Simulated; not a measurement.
## TiO₂: geometry relaxation (part 2 of 4)

TiO₂ (slab, 36 atoms in the cell); DFT PBE+D3(BJ), scalar-relativistic, plane waves, PAW, no spin polarisation; cutoff 420 eV, 4×5×1 k-mesh, Gaussian smearing of 0.05 eV. The structure derives from an entry of the Crystallography Open Database. The input holds or restrains some coordinates.

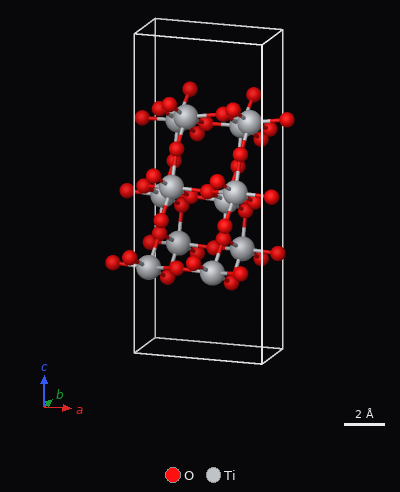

**Figure 1.** The geometry at step 8 of the log (ball-and-stick view of the cell of the calculation, with the vacuum cut short, seen slightly off an axis; bonded neighbours outside the cell are drawn too).

## Output, continued
```
relax step   7: F+E_penalty+E_count = -43667.38384938 eV  Δ(F+E_penalty+E_count) = -1.416e-3 eV  max|allowed force component| = 7.578e-2 eV/Å  Δτ_max = 0.0331 Å  (9 SCF iters, accepted)
SCF 8 converged in 7 iterations: F = -43667.382045 eV  dr2 = 7.87e-7
relax step   8: F+E_penalty+E_count = -43667.38204464 eV  Δ(F+E_penalty+E_count) = +1.805e-3 eV  max|allowed force component| = 1.408e-1 eV/Å  Δτ_max = 0.0208 Å  (7 SCF iters, dr2 threshold 2.59e-6 eV, rejected (line search))
SCF iter   1: F=—  HF=-43667.387239 eV  |F-HF|=—  |Δ(HF+E_count)|=         —  Δρ=7.96e-4  dr2=9.07e-3  ethr=3.30e-5  p=-0.111 e·Å  D=-1.95e-2 V/Å  ΔV_dip=0.51 eV  dr2_dipole=1.02e-3  V_vac-E_F(+/−)=6.22/5.70 eV  ⟨swp⟩=2.1  Hψ=3293  notcnv=0  defer=307
efield: sawtooth ramp at fractional position 0.9500 (handed on by an earlier solve), width 0.1000; the density the first Hamiltonian is built on has a dipole p = -0.111 e·Å; the dipole correction subtracts the counter field D = -1.95e-2 V/Å, which shifts the + side's vacuum level by +0.51 eV against the − side's; the planar-averaged density in the ramp window peaks in size at 4.3e-6 e/Å³
SCF iter   2: F=—  HF=-43667.385331 eV  |F-HF|=—  |Δ(HF+E_count)|=   1.91e-3  Δρ=4.63e-4  dr2=2.01e-3  ethr=3.15e-6  p=-0.125 e·Å  D=-2.20e-2 V/Å  ΔV_dip=0.58 eV  dr2_dipole=5.72e-8  V_vac-E_F(+/−)=6.28/5.70 eV  ⟨swp⟩=2.0  Hψ=2849  notcnv=0  defer=310
SCF iter   3: F=—  HF=-43667.385016 eV  |F-HF|=—  |Δ(HF+E_count)|=   3.16e-4  Δρ=2.93e-4  dr2=1.08e-3  ethr=6.97e-7  p=-0.125 e·Å  D=-2.20e-2 V/Å  ΔV_dip=0.58 eV  dr2_dipole=3.99e-5  V_vac-E_F(+/−)=6.28/5.70 eV  ⟨swp⟩=2.0  Hψ=2963  notcnv=0  defer=310
SCF iter   4: F=—  HF=-43667.384865 eV  |F-HF|=—  |Δ(HF+E_count)|=   1.50e-4  Δρ=9.39e-5  dr2=7.73e-5  ethr=3.74e-7  p=-0.128 e·Å  D=-2.25e-2 V/Å  ΔV_dip=0.59 eV  dr2_dipole=9.36e-7  V_vac-E_F(+/−)=6.29/5.70 eV  ⟨swp⟩=2.0  Hψ=2466  notcnv=0  defer=310
SCF iter   5: F=—  HF=-43667.385363 eV  |F-HF|=—  |Δ(HF+E_count)|=   4.98e-4  Δρ=5.28e-5  dr2=2.41e-5  ethr=2.68e-8  p=-0.128 e·Å  D=-2.25e-2 V/Å  ΔV_dip=0.59 eV  dr2_dipole=1.76e-9  V_vac-E_F(+/−)=6.29/5.70 eV  ⟨swp⟩=2.4  Hψ=2557  notcnv=0  defer=310
SCF iter   6: F=—  HF=-43667.385362 eV  |F-HF|=—  |Δ(HF+E_count)|=   8.67e-7  Δρ=1.87e-5  dr2=2.83e-6  ethr=8.38e-9  p=-0.128 e·Å  D=-2.25e-2 V/Å  ΔV_dip=0.59 eV  dr2_dipole=2.44e-9  V_vac-E_F(+/−)=6.29/5.70 eV  ⟨swp⟩=2.0  Hψ=2458  notcnv=0  defer=310
SCF iter   7: F=—  HF=-43667.385362 eV  |F-HF|=—  |Δ(HF+E_count)|=   2.94e-7  Δρ=6.58e-6  dr2=3.72e-7  ethr=9.83e-10  p=-0.128 e·Å  D=-2.25e-2 V/Å  ΔV_dip=0.59 eV  dr2_dipole=4.04e-10  V_vac-E_F(+/−)=6.29/5.70 eV  ⟨swp⟩=2.8  Hψ=2703  notcnv=0  defer=310
SCF iter   8: F=-43667.385363 eV  HF=-43667.385362 eV  |F-HF|=2.42e-8  |Δ(HF+E_count)|=   1.88e-7  Δρ=2.81e-6  dr2=7.76e-8  ethr=3.47e-11  p=-0.128 e·Å  D=-2.25e-2 V/Å  ΔV_dip=0.59 eV  dr2_dipole=4.93e-10  V_vac-E_F(+/−)=6.29/5.70 eV  ⟨swp⟩=15.1  Hψ=15063  notcnv=0
SCF 9 converged in 8 iterations: F = -43667.385363 eV  dr2 = 7.76e-8
relax step   9: F+E_penalty+E_count = -43667.38536251 eV  Δ(F+E_penalty+E_count) = -1.513e-3 eV  max|allowed force component| = 9.904e-3 eV/Å  Δτ_max = 0.0094 Å  (8 SCF iters, accepted)
WARN: The output density's exchange-correlation potential varies sharply where the density is thin. Do not read a vacuum level from v_tot or v_xc, or from such a field of the output density. On a cell that repeats whose density bears no net charge and no dipole along the vacuum's axis use v_es (v_loc + v_h of the components); under efield.dipole_correction with no amplitude use v_es + v_field, which holds any external_charges[].barrier, or the levels of the report's work_function block, which leave it out; under a non-zero efield.amplitude the vacuum is tilted and has no level; on a cell that repeats and bears such a dipole with no correction it is tilted too, and efield.dipole_correction with no amplitude gives each side of its ramp a level where efield: is served; in a cell that repeats whose density bears a net charge (total_charge, or a fill off its count) it is curved and has none; of a slab under crystal.periodic whose density bears no net charge use v_es, which has a level on each side, short of where the two are joined; of another it falls or rises all the way out and has none; of a slab beside external_charges read slab_vacuum_level instead, which it has where they leave it neutral. The grid or the basis barely resolves most such structure, and the values can differ between equally converged runs; as a rule a tighter scf.convergence.dr2_threshold does not remove it. Where the density itself ripples (under the LDA too) a higher basis.ecutwfc lessens it. The files hold the spikes' plane waves up to the density's cutoff. Files: v_tot_of_output_density and the like, and their columns of v_z.tsv (output.write_potential); v_xc_of_output_density and the like, and their columns of v_comp_z.tsv (output.write_potential_components). Measured: with its Gaussian average of σ = 0.25 Å subtracted twice, the exchange-correlation potential is over 0.1 eV at 262 of the grid points where the equally averaged density (valence and model cores) is under 1e-3 e/Å³, and 0.263 eV at the most among them, at an averaged density of 2.8e-7 e/Å³. The input density's (outcome.potential() and, of a run that writes arrays, v_tot and v_xc) is over 0.1 eV, so measured, at 144 points of its own thin density, 0.310 eV at the most. See output.write_potential in the manual, Limitations
SCF converged after 8 iterations
Free energy (F): -43667.385363 eV
Harris-Foulkes:  -43667.385362 eV  (|F-HF|=2.42e-8)
Internal energy: -43667.385363 eV  (E = F + TS)
E sigma→0 (E₀):  -43667.385363 eV
Fermi energy:    -0.230669 eV
Dipole field:    D = -0.022486 V/Å  (p = -0.127843 e·Å, saw-weighted, corrected)
Work function:   Φ+ = 6.2896 eV   Φ− = 5.6962 eV
Levels:          The Fermi level and band energies are counted from a zero that moves with the ramp; work functions are not
--- Per-component energies (eV) ---
  E_band       = -5197.234612
  E_kinetic    = 7463.913705
  E_local      = -333773.754377  (includes V_loc(G=0)·N_el)
  E_nonlocal   = 1184.161575
  E_hartree    = 163259.155392
  E_xc         = -2948.748774
  E_vxc        = -3733.189098  (∫ρ·V_xc dr)
  E_paw        = -16332.656202  (= ΣΔE_a)
  E_vpaw       = -2856.841995  (= ΣTr[D̂ρ^β])
  E_aug_tail   = 0.060184  (compensation charges beyond the density's cutoff)
  E_efield     = 0.001437  (sawtooth field / dipole correction)
  E_vefield    = 0.074870  (∫n·V_field dr)
  E_ewald      = 137486.911245
  E_disp       = -6.429549  (pairwise vdW)
  E_smearing   = -0.000000  (= −TS)
  E_closure    = -0.000000  (closes the sum)
  Σ components = -43667.385363   (vs F -43667.385363, Δ=0.00e0)
--- Forces (eV/Å), atoms counted from 1 ---
  atom   1  O      0.00000832    -1.83320350     1.01915292
  atom   2  O      0.00000832    -1.83320350     1.01915292
  atom   3  Ti     0.00000181     3.80900539     1.73247898
  atom   4  Ti     0.00000181     3.80900539     1.73247898
  atom   5  O      0.00000070     0.29493779    -1.10056985
  atom   6  O      0.00000070     0.29493779    -1.10056985
  atom   7  O     -0.00000352     0.39946366    -0.11055180
  atom   8  O     -0.00000352     0.39946366    -0.11055180
  atom   9  Ti    -0.00000268    -1.57979117    -1.78266948
  atom  10  Ti    -0.00000268    -1.57979117    -1.78266948
  atom  11  O     -0.00000574    -1.04428364    -0.49008549
  atom  12  O     -0.00000574    -1.04428364    -0.49008549
  atom  13  O      0.00000522    -0.13812696    -0.14473189
  atom  14  O      0.00000522    -0.13812696    -0.14473189
  atom  15  Ti    -0.00000070    -0.05423158     1.00533645
  atom  16  Ti    -0.00000070    -0.05423158     1.00533645
  atom  17  O     -0.00000490     0.14369421    -0.12385384
  atom  18  O     -0.00000490     0.14369421    -0.12385384
  atom  19  O      0.00000077     0.00430066     0.00122051
  atom  20  O      0.00000077     0.00430066     0.00122051
  atom  21  Ti    -0.00000029    -0.00477237     0.00532458
  atom  22  Ti    -0.00000029    -0.00477237     0.00532458
  atom  23  O     -0.00000007     0.00077204    -0.00990351
  atom  24  O     -0.00000007     0.00077204    -0.00990351
  atom  25  O     -0.00000009     0.00263180     0.00478761
  atom  26  O     -0.00000009     0.00263180     0.00478761
  atom  27  Ti     0.00000027    -0.00434388    -0.00674578
  atom  28  Ti     0.00000027    -0.00434388    -0.00674578
  atom  29  O     -0.00000044    -0.00194068     0.00399726
  atom  30  O     -0.00000044    -0.00194068     0.00399726
  atom  31  O      0.00000068    -0.00070109    -0.00026404
  atom  32  O      0.00000068    -0.00070109    -0.00026404
  atom  33  Ti     0.00000007     0.00155682    -0.00772772
  atom  34  Ti     0.00000007     0.00155682    -0.00772772
  atom  35  O     -0.00000033     0.00512818     0.00480423
  atom  36  O     -0.00000033     0.00512818     0.00480423
  max |Σ_I F_I| component: 1.91e-4 eV/Å
--- Band table (eV; the first three rows and the last of 11) ---
  k-point 0: bands = ["-58.0519", "-58.0491", "-57.6920", "-57.6862", "-57.5831", "-57.5813", "-57.5285", "-57.5226", "-57.4890", "-57.4877", "-57.3820", "-57.3800", "-34.4244", "-34.4218", "-34.3766", "-34.2753", "-34.2389", "-34.2245", "-34.1325", "-34.1090", "-34.0665", "-34.0457", "-34.0239", "-33.9875", "-33.9718", "-33.9254", "-33.9249", "-33.9091", "-33.8724", "-33.8427", "-33.8157", "-33.7988", "-33.7886", "-33.7859", "-33.7786", "-33.7766", "-33.7761", "-33.7658", "-33.7612", "-33.7550",
      "-33.7409", "-33.7146", "-33.6858", "-33.6836", "-33.6131", "-33.5625", "-33.5586", "-33.5365", "-18.9097", "-18.6585", "-18.3690", "-18.3621", "-18.0943", "-17.9849", "-17.8994", "-17.8708", "-17.8202", "-17.7240", "-17.7224", "-17.5826", "-17.5551", "-17.5326", "-17.4740", "-17.4051", "-17.3648", "-17.3486", "-17.2480", "-17.1877", "-16.9986", "-16.9224", "-16.4403", "-16.4279", "-5.9677", "-5.8397", "-5.8066", "-5.6853", "-5.6286", "-5.5878", "-5.5249", "-5.4692",
      "-5.3501", "-5.3326", "-5.2980", "-5.2649", "-5.2227", "-5.1686", "-5.0998", "-5.0607", "-5.0276", "-4.9972", "-4.9512", "-4.8350", "-4.8314", "-4.8114", "-4.6843", "-4.6757", "-4.5397", "-4.4655", "-4.2588", "-4.1719", "-4.0801", "-3.9785", "-3.9482", "-3.9361", "-3.8897", "-3.7584", "-3.6727", "-3.5781", "-3.5179", "-3.5161", "-3.4955", "-3.4861", "-3.4737", "-3.2912", "-3.2881", "-3.2514", "-3.1969", "-3.0641", "-2.9921", "-2.9062",
      "-2.8689", "-2.7825", "-2.7613", "-2.6913", "-2.6182", "-2.5374", "-2.4118", "-2.4040", "-2.1243", "-2.1219", "-2.1069", "-2.0508", "-2.0499", "-1.9998", "-1.9851", "-1.8260", "-1.7832", "-1.7601", "-1.6675", "-1.5957", "-1.5900", "-1.5645", "-1.3791", "-1.2295", "0.7682", "1.4201", "1.4676", "1.5533", "1.5919", "1.7420", "1.7810", "1.8735", "1.9558", "1.9630", "2.0682", "2.1146", "2.1883", "2.2081", "2.2401", "2.3084",
      "2.3124", "2.3556", "2.4183", "2.4729", "2.5095", "2.5380", "2.5522", "2.5875", "2.6559", "2.7132", "2.7725", "2.7879", "2.8195", "2.8638", "2.9261", "3.0100", "3.0801", "3.1425", "3.2921", "3.4633"]
  k-point 1: bands = ["-58.0516", "-58.0491", "-57.6905", "-57.6862", "-57.5831", "-57.5828", "-57.5267", "-57.5226", "-57.4893", "-57.4877", "-57.3820", "-57.3820", "-34.4236", "-34.4219", "-34.3766", "-34.2759", "-34.2281", "-34.2241", "-34.1151", "-34.1110", "-34.0432", "-34.0364", "-34.0256", "-33.9874", "-33.9715", "-33.9226", "-33.9216", "-33.9122", "-33.8728", "-33.8449", "-33.8158", "-33.8001", "-33.7885", "-33.7873", "-33.7846", "-33.7780", "-33.7775", "-33.7689", "-33.7655", "-33.7543",
      "-33.7414", "-33.7280", "-33.6874", "-33.6857", "-33.6190", "-33.5652", "-33.5595", "-33.5539", "-18.8360", "-18.5989", "-18.3629", "-18.3217", "-18.0948", "-18.0242", "-17.9319", "-17.8803", "-17.8202", "-17.7343", "-17.7209", "-17.5916", "-17.5541", "-17.5509", "-17.4788", "-17.4061", "-17.3650", "-17.3419", "-17.2905", "-17.1905", "-17.0221", "-16.9231", "-16.4556", "-16.4280", "-5.9644", "-5.8376", "-5.7884", "-5.6762", "-5.6062", "-5.5721", "-5.5558", "-5.5069",
      "-5.3768", "-5.3347", "-5.2927", "-5.2509", "-5.1732", "-5.1690", "-5.0865", "-5.0186", "-4.9860", "-4.9433", "-4.9227", "-4.8499", "-4.8361", "-4.7995", "-4.6873", "-4.6324", "-4.5494", "-4.4937", "-4.3712", "-4.1378", "-4.1170", "-4.0574", "-4.0544", "-3.9685", "-3.9637", "-3.8933", "-3.6745", "-3.6696", "-3.6559", "-3.5514", "-3.5104", "-3.4531", "-3.4229", "-3.3446", "-3.2553", "-3.1478", "-3.0711", "-2.9666", "-2.9287", "-2.7856",
      "-2.7734", "-2.5769", "-2.5759", "-2.5115", "-2.4753", "-2.4380", "-2.4157", "-2.3333", "-2.2883", "-2.1781", "-2.1707", "-2.1053", "-2.0708", "-2.0163", "-1.9449", "-1.9134", "-1.9114", "-1.8042", "-1.7614", "-1.6951", "-1.6328", "-1.5603", "-1.4835", "-1.3307", "0.8043", "1.4315", "1.5000", "1.5479", "1.5704", "1.7985", "1.8208", "1.9112", "1.9481", "1.9944", "2.0193", "2.1339", "2.1889", "2.2059", "2.2421", "2.3011",
      "2.3077", "2.3532", "2.3852", "2.4021", "2.4672", "2.5031", "2.5220", "2.6598", "2.6625", "2.6669", "2.7974", "2.8154", "2.8333", "2.8732", "2.9228", "3.0224", "3.1102", "3.1572", "3.2410", "3.4298"]
  k-point 2: bands = ["-58.0513", "-58.0491", "-57.6880", "-57.6862", "-57.5854", "-57.5831", "-57.5235", "-57.5226", "-57.4897", "-57.4877", "-57.3852", "-57.3820", "-34.4221", "-34.4218", "-34.3766", "-34.2770", "-34.2243", "-34.2092", "-34.1098", "-34.0776", "-34.0447", "-34.0246", "-34.0082", "-33.9717", "-33.9656", "-33.9240", "-33.9170", "-33.9012", "-33.8723", "-33.8443", "-33.8438", "-33.8157", "-33.7885", "-33.7880", "-33.7868", "-33.7784", "-33.7749", "-33.7748", "-33.7657", "-33.7546",
      "-33.7533", "-33.7411", "-33.6925", "-33.6857", "-33.6193", "-33.6155", "-33.5567", "-33.5548", "-18.6849", "-18.4512", "-18.3624", "-18.2688", "-18.1551", "-18.0945", "-17.9511", "-17.9190", "-17.8202", "-17.7614", "-17.7228", "-17.5981", "-17.5726", "-17.5548", "-17.4758", "-17.4055", "-17.3671", "-17.3649", "-17.3460", "-17.1887", "-17.0621", "-16.9226", "-16.4806", "-16.4279", "-5.9664", "-5.8256", "-5.7997", "-5.6815", "-5.6365", "-5.6189", "-5.5818", "-5.4797",
      "-5.3597", "-5.3331", "-5.2268", "-5.1836", "-5.1617", "-5.1314", "-5.1045", "-5.0126", "-4.9979", "-4.9698", "-4.8705", "-4.8469", "-4.8387", "-4.7280", "-4.6750", "-4.6355", "-4.5483", "-4.4653", "-4.4451", "-4.3355", "-4.1501", "-4.1142", "-4.0117", "-3.9018", "-3.8070", "-3.8006", "-3.6950", "-3.6909", "-3.5633", "-3.5343", "-3.5207", "-3.4247", "-3.3957", "-3.3213", "-3.2038", "-3.1547", "-3.1423", "-2.9976", "-2.9752", "-2.8076",
      "-2.7395", "-2.7104", "-2.6839", "-2.6092", "-2.4796", "-2.4322", "-2.4287", "-2.3879", "-2.2753", "-2.2401", "-2.1720", "-2.1269", "-2.0993", "-2.0444", "-1.9624", "-1.9137", "-1.8319", "-1.7793", "-1.7035", "-1.6459", "-1.6203", "-1.5547", "-1.4202", "-1.2656", "0.8662", "1.4327", "1.4796", "1.4930", "1.5981", "1.7898", "1.8881", "1.9130", "1.9198", "1.9642", "1.9746", "2.1232", "2.1740", "2.2077", "2.2467", "2.2656",
      "2.3087", "2.3490", "2.3760", "2.4230", "2.4367", "2.4470", "2.5308", "2.5385", "2.6669", "2.7593", "2.7735", "2.8155", "2.8297", "2.8921", "2.9371", "3.0139", "3.1474", "3.1621", "3.2740", "3.4487"]
```

A run of the PBE+D3(BJ) relaxation behind this (36 atoms in its input) took 3.9 min of wall time on 8 threads of Intel Xeon 6975P-C (Granite Rapids), with a peak memory of 6.5 GiB. The command was `dft run input.yaml --threads 8 --pin off --max-ram 22528MiB --backend cpu --events-out ev --progress --plain --runs-dir out`. The host was shared, so the time is rough. The program was a development build.
